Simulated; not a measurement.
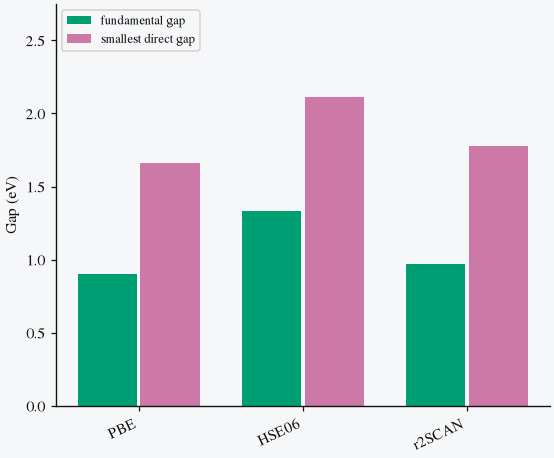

Gaps of WS₂, space group Cm, 3 atoms in the cell, uniaxial (x) strain +2.7%, at several levels of theory on one cell (plane waves and PAW; edges over the mesh and the special points).

### How does the gap depend on the level, and does its kind change?

In rising order: PBE 0.90 eV, r2SCAN 0.97 eV and HSE06 1.33 eV. It is indirect at every level.

Run times: 3 timed runs behind this (inputs of 3 atoms) took 9 to 98 s of wall time each, on 4 threads of Arm Neoverse V1. The hosts were shared, and the program was a development build.
